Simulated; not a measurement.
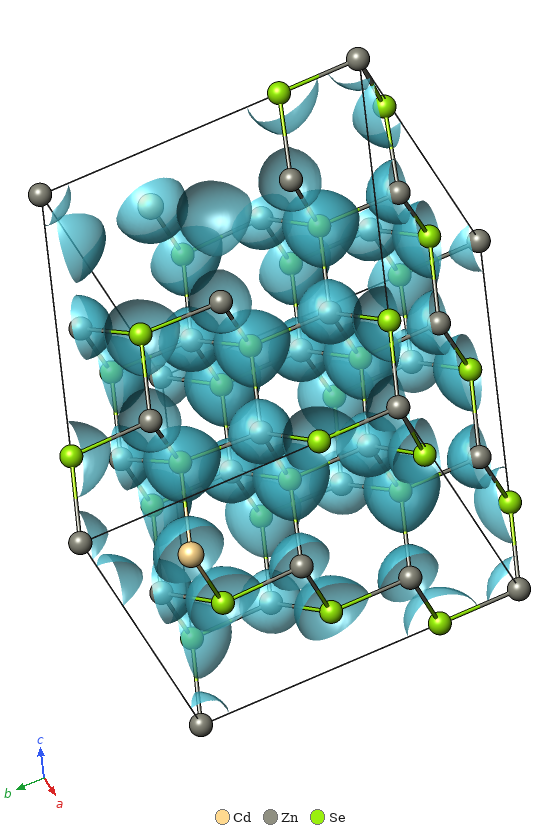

*Zn15CdSe16 (cell with a defect). Isosurface of the valence charge density (pseudo) at 0.5 e/Å³ (cyan), seen at an oblique angle. Sticks mark near contacts.*

Computed with an electronic-structure code, DFT PBE, scalar-relativistic, plane waves, PAW.

Q: Which contacts does the surface bridge?

A: At this value the density breaks into separate islands; it holds about 80 % of the electrons treated as valence (semicore included). It bridges none of the near contacts. It is pinched off along the shortest Zn–Se (2.47 Å) and Cd–Se (2.63 Å) contacts. On the grid the lowest density along these lines, outside the cores, is 0.42 e/Å³ (Zn–Se, 2.47 Å) and 0.39 e/Å³ (Cd–Se, 2.63 Å).

Q: Metal or insulator at this level of theory?

A: It is gapped, with a Kohn–Sham gap of 3.0 eV at the computed k-points, an upper bound to the gap of this method.

The PBE relaxation behind this (32 atoms in its input) took 39 s of wall time on 8 threads of Arm Neoverse V1, with a peak memory of 2.4 GiB. The host was shared, so the time is rough. The program was a development build.
